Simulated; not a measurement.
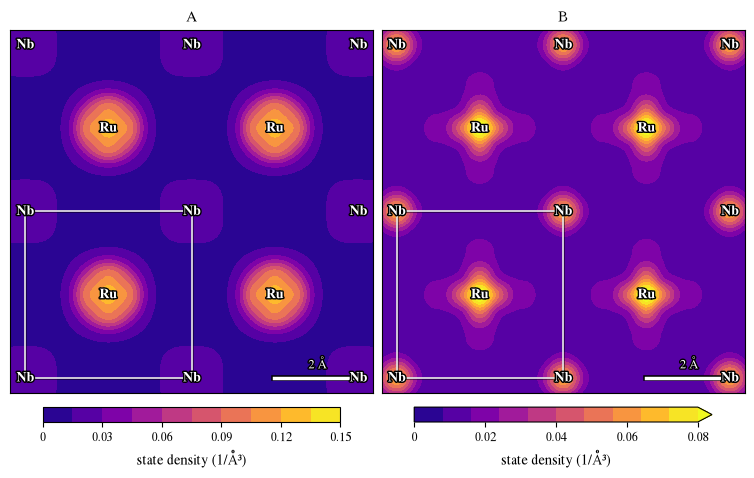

NbRu$_{3}$: densities of the states in two energy windows, on the (100) plane of the conventional cell.

Space group Pm-3m; the calculation finds a residual pressure of about 3 GPa at this fixed cell.

Method: DFT PBE, scalar-relativistic, plane waves, PAW.

Core electrons are frozen (PAW), so the fields are smoothed inside the atomic spheres.

Match the panels to the energy ranges (zero at the Fermi level): −7.2 to −4.8 eV and −1.2 to 0.0 eV.

Answer. Panel A: −1.2 to 0.0 eV, the filled states just under the Fermi level, mainly Ru 4d (80 %) and Nb 4d (15 %).
Panel B: −7.2 to −4.8 eV, the lower third of the occupied valence band, mainly Ru 4d (50 %), Ru 5s (30 %) and Nb 4d (15 %).
The characters are Löwdin shares on a minimal set of atomic orbitals.

Of two timed runs behind this (inputs of 4 atoms), the shorter needed 15 s of wall time and the longer 38 s, on one thread of Arm Neoverse N1. The hosts were shared with other jobs. The program was a development build.
